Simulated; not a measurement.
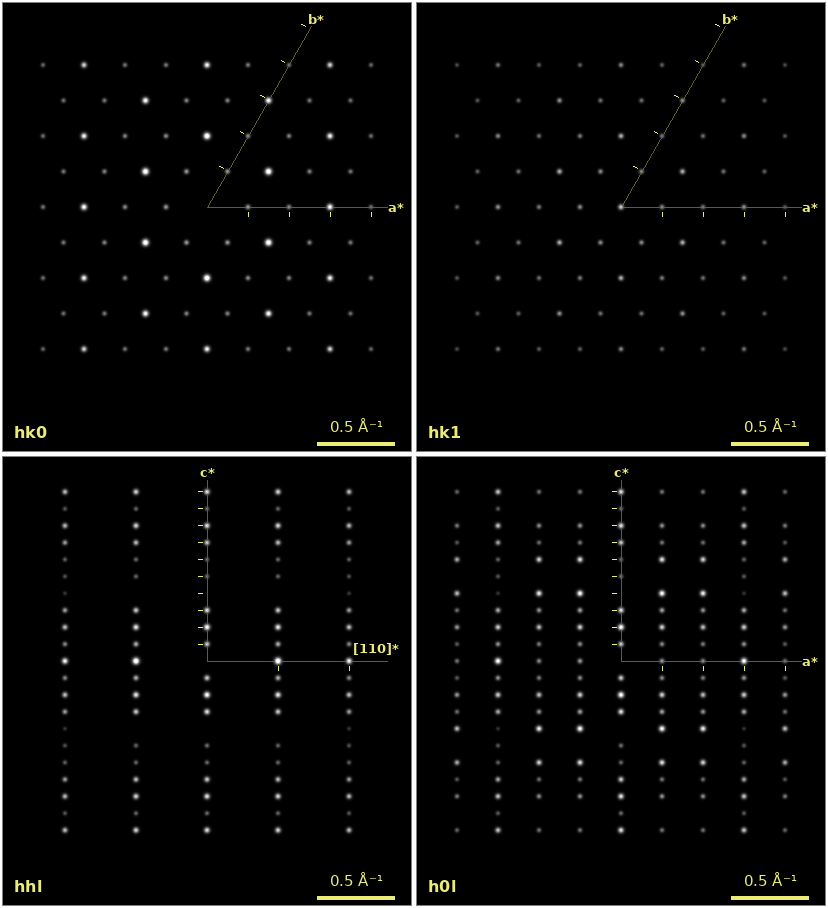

Simulated precession-type sections (X-rays; kinematic intensities, B = 0.5 Å²). The ticks mark integer indices of the conventional cell.

Read the reciprocal cell and give the direct cell.

Answer. a* = 0.268, b* = 0.268, c* = 0.111 Å⁻¹, γ* = 60°; the cell is hexagonal with a = 4.31 Å, c = 9.04 Å (hexagonal axes).

List the systematic absences.

Answer. Reflections are present only under these conditions. hkl: no condition; hk0: no condition; h0l: no condition; hhl: no condition; 00l: no condition. The lattice is primitive (P). A few very weak reflections are below the display threshold.

Which space groups fit?

Answer. The intensities have Laue symmetry 6/mmm (the hk0 layer shows 6mm, hk1 shows 6mm). With these conditions the candidates are P622 (No. 177), P6mm (No. 183), P-6m2 (No. 187), P-62m (No. 189), P6/mmm (No. 191). Diffraction geometry alone does not choose among them; the structure has P6/mmm. The compound is Cu2Te. Structure: coordinates from a relaxation with the program, DFT PBE, scalar-relativistic, plane waves, PAW.

Cost: the PBE cell relaxation behind this (6 atoms in its input) took 1.9 min on one thread (processor not recorded). Command: `dft run input.yaml --threads 1 --pin off --max-ram 2560MiB --backend cpu --events-out ev --progress --plain --runs-dir out`. The program was a development build.
